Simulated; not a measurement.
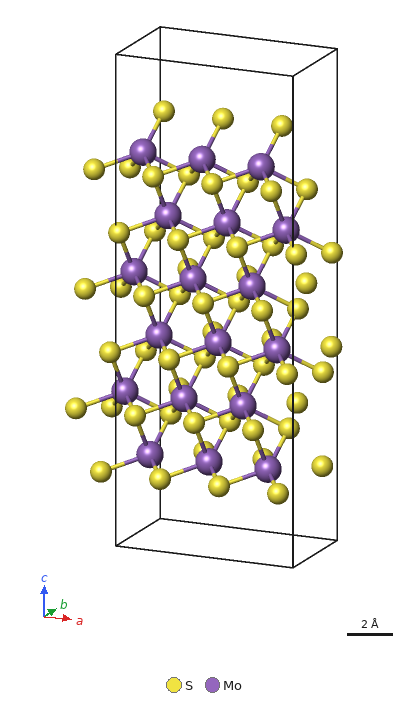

Figure 1. The structure as given in the input (ball-and-stick view of the 3 × 1 repeat of the cell, with the vacuum cut short, seen slightly off an axis; bonded neighbours outside the cell are drawn too). An atom can appear more than once, as a periodic image.

## Run report: MoS₂, single-point calculation (part 1 of 2)

The run: single-point calculation of MoS₂ (slab, 18 atoms in the cell). Method and program: DFT PBEsol, scalar-relativistic, plane waves, PAW, no spin polarisation.

The structure derives from an entry of the Crystallography Open Database. It belongs to a series of runs on one base structure; here: repeats removed: -1. Figures and captions count atoms from 1; the log counts them from 0 in places.

Input
```yaml
crystal:
  lattice:
    - [3.1431208272, 0.0, 0.0]
    - [-1.5715604136, 6.3484651448, 0.0]
    - [0.0, 0.0, 30.7190747251]
  atoms:
    - { symbol: S, position: [0.898991097, 0.797982194, 0.2441479786] }
    - { symbol: Mo, position: [0.5306428728, 0.0612857456, 0.2661332831] }
    - { symbol: S, position: [0.6725497357, 0.3450994715, 0.3173495986] }
    - { symbol: S, position: [0.4296315151, 0.8592630302, 0.3318484632] }
    - { symbol: Mo, position: [0.0612832909, 0.1225665818, 0.3538337676] }
    - { symbol: S, position: [0.2031901538, 0.4063803076, 0.4050500831] }
    - { symbol: S, position: [0.9602719332, 0.9205438663, 0.4195489478] }
    - { symbol: Mo, position: [0.591923709, 0.1838474179, 0.4415342522] }
    - { symbol: S, position: [0.7338305719, 0.4676611438, 0.4927505677] }
    - { symbol: S, position: [0.4909123512, 0.9818247025, 0.5072494323] }
    - { symbol: Mo, position: [0.122564127, 0.2451282541, 0.5292347368] }
    - { symbol: S, position: [0.26447099, 0.52894198, 0.5804510522] }
    - { symbol: S, position: [0.0215527693, 0.0431055387, 0.5949499169] }
    - { symbol: Mo, position: [0.6532045451, 0.3064090902, 0.6169352213] }
    - { symbol: S, position: [0.7951114081, 0.5902228161, 0.6681515368] }
    - { symbol: S, position: [0.5521931874, 0.1043863748, 0.6826504014] }
    - { symbol: Mo, position: [0.1838449632, 0.3676899264, 0.7046357059] }
    - { symbol: S, position: [0.3257518261, 0.6515036523, 0.7558520214] }
basis:
  ecutwfc: 420
kpoints:
  mp_grid: { grid: [9, 4, 1] }
hamiltonian:
  xc: pbesol
scf:
  occupations: { method: gaussian, width: 0.05 }
output:
  forces: true
  stress: true
  eigenvalues: true
efield:
  axis: 3
  dipole_correction: true
  ramp_width: 0.04
```

Machine: 2 threads of AMD EPYC (Zen 5), 16 GiB of memory available, shared host.

Command:
```bash
dft run input.yaml --threads 2 --pin off --max-ram 5120MiB --backend cpu --events-out ev --progress --plain --runs-dir out
```

Output
```
Warning: crystal.symmetry: narrowed to the stabiliser of the k-point mesh — unitary ops 2 → 1; excluded 1 operation that carries a point of the 9×4×1 mesh (shift [0, 0, 0]) off the mesh (the run samples exactly the mesh kpoints.mp_grid names, as under crystal.symmetry.detect: false, and its converged state has the mesh's symmetry, not the crystal's; ε∞, the Born charges and the force constants of a linear response (`dielectric:` by the response, `phonons.method: dfpt`) are averaged over those of the crystal's operations that the state keeps within a tolerance, where `mesh_tensors`, `unaveraged_element` or `gamma_mean_max_change_ev_ang2` stands beside them; a row that `dielectric.field_direction` solves alone is averaged likewise, with nothing beside; a Γ-centred mesh of equal divisions is mapped onto itself by every operation and keeps the whole group, as does a half-shifted one under kpoints.further_shifts: images)
Engine: dft, x86_64-unknown-linux-gnu
Pseudopotentials: kind: paw
Pseudopotential: S, paw, valence charge 6, recommended cutoff 420 eV (normal), S.paw
Pseudopotential: Mo, paw, valence charge 14, recommended cutoff 420 eV (normal), Mo.paw
Functional definition: PBEsol
  exchange = pbesol_x
  correlation = pbesol_c
Crystal: 18 atoms, lattice volume = 612.968 Å³
Basis set: ecut = 420 eV, 11959 PW (Γ), exchange–correlation on 48×90×432 points (8 copies of the dense FFT grid, shifted against one another)
Bands: 96, of which v1, the nominal top of the filled ones, is band 78 counted from 1 (77 counted from 0)
Symmetry: 1 space group operations
k-points: 19 of 36 (time reversal used)
Non-local potential: S, projectors of the file, l = 0: 2, l = 1: 2, l = 2: 2
Non-local potential: Mo, projectors of the file, l = 0: 3, l = 1: 2, l = 2: 2, l = 3: 1
PAW form: soft (Blöchl's): semilocal exchange-correlation on the pseudo side does not see the compensation charge
PAW frozen core: S, regenerated for the run's functional, and the local potential with it (the file was generated under x = pbe(κ = 0.804, μ = 0.2195149727645171), c = pbe(β = 0.06672455060314922))
PAW frozen core: Mo, regenerated for the run's functional, and the local potential with it (the file was generated under x = pbe(κ = 0.804, μ = 0.2195149727645171), c = pbe(β = 0.06672455060314922))
PAW one-centre angular grid: S, 110 points (default); XC on 64 Gauss nodes
PAW one-centre angular grid: Mo, 590 points (default); XC on 64 Gauss nodes
Initial density: superposition of atomic densities (neutral atoms: chi_scale 0, normalization atom), corrected by the library's trained network
Initial wavefunctions: pseudopotential atomic-orbital guess
Functional: x = pbesol(κ = 0.804, μ = 0.12345679012345678), c = pbesol(β = 0.046)
SCF iter   1: F=—  HF=-40015.095065 eV  |F-HF|=—  |Δ(HF+E_count)|=         —  Δρ=7.26e-3  dr2=2.94e0  ethr=1.77e-3  p=-0.120 e·Å  D=-3.54e-2 V/Å  ΔV_dip=1.09 eV  dr2_dipole=1.28e0  V_vac-E_F(+/−)=5.64/4.56 eV  ⟨swp⟩=8.4  Hψ=8678  notcnv=0  defer=76
efield: sawtooth ramp at fractional position 0.9800 (placed from the atoms, in the widest stretch of the axis that holds none; the zero of the levels goes with the place), width 0.0400; the density the first Hamiltonian is built on has a dipole p = -0.120 e·Å; the dipole correction subtracts the counter field D = -3.54e-2 V/Å, which shifts the + side's vacuum level by +1.09 eV against the − side's; the planar-averaged density in the ramp window peaks in size at 2.1e-5 e/Å³
preconditioner: auto → LDOS  [metal: Δε(μ)=0.014 eV  Ē_g=7.328 eV  σ=0.050 eV  W_gap=0.15  n_scr=104 (ndim 8)  ℏωp=15.6 eV  f_vac=0.426  D(μ)=12.12/eV (n_scr^D=48)  β→1.0]
SCF iter   2: F=—  HF=-40015.077127 eV  |F-HF|=—  |Δ(HF+E_count)|=   1.79e-2  Δρ=5.22e-3  dr2=4.70e-1  ethr=1.77e-3  p=-0.127 e·Å  D=-3.74e-2 V/Å  ΔV_dip=1.15 eV  dr2_dipole=1.38e-2  V_vac-E_F(+/−)=5.88/4.74 eV  ⟨swp⟩=2.0  Hψ=2209  notcnv=0  defer=201
SCF iter   3: F=—  HF=-40015.066111 eV  |F-HF|=—  |Δ(HF+E_count)|=   1.10e-2  Δρ=4.37e-3  dr2=3.89e-1  ethr=3.01e-4  p=-0.124 e·Å  D=-3.66e-2 V/Å  ΔV_dip=1.12 eV  dr2_dipole=1.55e-4  V_vac-E_F(+/−)=5.88/4.76 eV  ⟨swp⟩=4.2  Hψ=2660  notcnv=0  defer=226
SCF iter   4: F=—  HF=-40015.012704 eV  |F-HF|=—  |Δ(HF+E_count)|=   5.34e-2  Δρ=1.11e-3  dr2=3.82e-2  ethr=2.49e-4  p=-0.124 e·Å  D=-3.67e-2 V/Å  ΔV_dip=1.13 eV  dr2_dipole=2.67e-4  V_vac-E_F(+/−)=5.90/4.77 eV  ⟨swp⟩=2.8  Hψ=2651  notcnv=0  defer=225
SCF iter   5: F=—  HF=-40015.010520 eV  |F-HF|=—  |Δ(HF+E_count)|=   2.18e-3  Δρ=6.60e-4  dr2=1.22e-2  ethr=2.45e-5  p=-0.125 e·Å  D=-3.69e-2 V/Å  ΔV_dip=1.13 eV  dr2_dipole=1.15e-4  V_vac-E_F(+/−)=5.92/4.78 eV  ⟨swp⟩=2.0  Hψ=2501  notcnv=0  defer=225
SCF iter   6: F=—  HF=-40015.010110 eV  |F-HF|=—  |Δ(HF+E_count)|=   4.09e-4  Δρ=4.11e-4  dr2=4.41e-3  ethr=7.81e-6  p=-0.126 e·Å  D=-3.71e-2 V/Å  ΔV_dip=1.14 eV  dr2_dipole=2.36e-4  V_vac-E_F(+/−)=5.94/4.80 eV  ⟨swp⟩=1.9  Hψ=2337  notcnv=0  defer=224
SCF iter   7: F=—  HF=-40015.009914 eV  |F-HF|=—  |Δ(HF+E_count)|=   1.97e-4  Δρ=2.73e-4  dr2=1.23e-3  ethr=2.83e-6  p=-0.126 e·Å  D=-3.72e-2 V/Å  ΔV_dip=1.14 eV  dr2_dipole=1.23e-4  V_vac-E_F(+/−)=5.95/4.80 eV  ⟨swp⟩=2.0  Hψ=2321  notcnv=0  defer=224
SCF iter   8: F=—  HF=-40015.009878 eV  |F-HF|=—  |Δ(HF+E_count)|=   3.60e-5  Δρ=1.76e-4  dr2=4.46e-4  ethr=7.87e-7  p=-0.126 e·Å  D=-3.73e-2 V/Å  ΔV_dip=1.15 eV  dr2_dipole=7.92e-5  V_vac-E_F(+/−)=5.95/4.81 eV  ⟨swp⟩=2.1  Hψ=2315  notcnv=0  defer=224
SCF iter   9: F=—  HF=-40015.009896 eV  |F-HF|=—  |Δ(HF+E_count)|=   1.80e-5  Δρ=1.02e-4  dr2=1.99e-4  ethr=2.86e-7  p=-0.126 e·Å  D=-3.73e-2 V/Å  ΔV_dip=1.15 eV  dr2_dipole=4.59e-5  V_vac-E_F(+/−)=5.95/4.81 eV  ⟨swp⟩=2.0  Hψ=2070  notcnv=0  defer=224
SCF iter  10: F=—  HF=-40015.009896 eV  |F-HF|=—  |Δ(HF+E_count)|=   2.95e-7  Δρ=4.21e-5  dr2=3.04e-5  ethr=1.27e-7  p=-0.127 e·Å  D=-3.74e-2 V/Å  ΔV_dip=1.15 eV  dr2_dipole=4.67e-6  V_vac-E_F(+/−)=5.95/4.80 eV  ⟨swp⟩=2.0  Hψ=1873  notcnv=0  defer=224
SCF iter  11: F=—  HF=-40015.009986 eV  |F-HF|=—  |Δ(HF+E_count)|=   9.08e-5  Δρ=2.44e-5  dr2=6.85e-6  ethr=1.95e-8  p=-0.127 e·Å  D=-3.74e-2 V/Å  ΔV_dip=1.15 eV  dr2_dipole=1.73e-8  V_vac-E_F(+/−)=5.95/4.80 eV  ⟨swp⟩=1.9  Hψ=2253  notcnv=0  defer=225
SCF iter  12: F=—  HF=-40015.009988 eV  |F-HF|=—  |Δ(HF+E_count)|=   1.76e-6  Δρ=1.41e-5  dr2=3.16e-6  ethr=4.39e-9  p=-0.127 e·Å  D=-3.74e-2 V/Å  ΔV_dip=1.15 eV  dr2_dipole=8.36e-8  V_vac-E_F(+/−)=5.95/4.80 eV  ⟨swp⟩=2.0  Hψ=2171  notcnv=0  defer=225
SCF iter  13: F=—  HF=-40015.009989 eV  |F-HF|=—  |Δ(HF+E_count)|=   4.33e-7  Δρ=7.51e-6  dr2=1.12e-6  ethr=2.03e-9  p=-0.127 e·Å  D=-3.74e-2 V/Å  ΔV_dip=1.15 eV  dr2_dipole=1.75e-7  V_vac-E_F(+/−)=5.95/4.80 eV  ⟨swp⟩=2.0  Hψ=2128  notcnv=0  defer=225
SCF iter  14: F=—  HF=-40015.009989 eV  |F-HF|=—  |Δ(HF+E_count)|=   5.61e-8  Δρ=3.55e-6  dr2=3.27e-7  ethr=7.17e-10  p=-0.127 e·Å  D=-3.74e-2 V/Å  ΔV_dip=1.15 eV  dr2_dipole=1.19e-7  V_vac-E_F(+/−)=5.95/4.80 eV  ⟨swp⟩=2.0  Hψ=2303  notcnv=0  defer=225
SCF iter  15: F=-40015.009989 eV  HF=-40015.009989 eV  |F-HF|=4.31e-8  |Δ(HF+E_count)|=   5.59e-8  Δρ=1.76e-6  dr2=8.05e-8  ethr=6.41e-11  p=-0.127 e·Å  D=-3.74e-2 V/Å  ΔV_dip=1.15 eV  dr2_dipole=4.06e-8  V_vac-E_F(+/−)=5.95/4.80 eV  ⟨swp⟩=13.6  Hψ=8949  notcnv=0
SCF 1 converged in 15 iterations: F = -40015.009989 eV  dr2 = 8.05e-8
  greatest PAW one-centre occupation: 0.999 electrons in one spin orbital (limit 2), on the Mo atom at site 4 (counted from 0), in its partial waves of l = 0
```

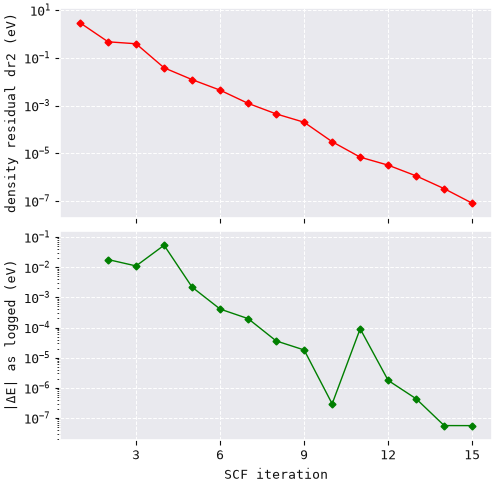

Figure 2. Convergence of the self-consistent field: density residual dr2 and size of the energy change against the SCF iteration. The residual falls at every step.

```
SCF converged after 15 iterations
Free energy (F): -40015.009989 eV
Harris-Foulkes:  -40015.009989 eV  (|F-HF|=4.31e-8)
Internal energy: -40014.996954 eV  (E = F + TS)
E sigma→0 (E₀):  -40015.003471 eV
Entropy (-TS):   -0.013035 eV (-0.724 meV/atom)
Fermi energy:    3.090261 eV
Dipole field:    D = -0.037544 V/Å  (p = -0.127180 e·Å, saw-weighted, corrected)
Work function:   Φ+ = 5.9556 eV   Φ− = 4.8023 eV
Levels:          The Fermi level and band energies are counted from a zero that moves with the ramp; work functions are not
--- Per-component energies (eV) ---
  E_band       = -2119.504164
  E_kinetic    = 3923.403029
  E_local      = -137830.572480  (includes V_loc(G=0)·N_el)
  E_nonlocal   = 1211.234326
  E_hartree    = 66960.700429
  E_xc         = -2244.520432
  E_vxc        = -2414.702588  (∫ρ·V_xc dr)
  E_paw        = -25871.686029  (= ΣΔE_a)
  E_vpaw       = -928.871409  (= ΣTr[D̂ρ^β])
  E_aug_tail   = 0.000191  (compensation charges beyond the density's cutoff)
  E_efield     = 0.002387  (sawtooth field / dipole correction)
  E_vefield    = -1.411163  (∫n·V_field dr)
  E_ewald      = 53834.442438
  E_core_change = 1.999188  (= ΣΔE_core)
  E_smearing   = -0.013035  (= −TS)
  E_closure    = -0.000000  (closes the sum)
  Σ components = -40015.009989   (vs F -40015.009989, Δ=0.00e0)
```

Time and hardware: the PBEsol single point behind this (18 atoms in its input) needed 25 s on 2 threads of AMD EPYC 9R45 (Zen 5). The machine was shared, and the program was a development build.
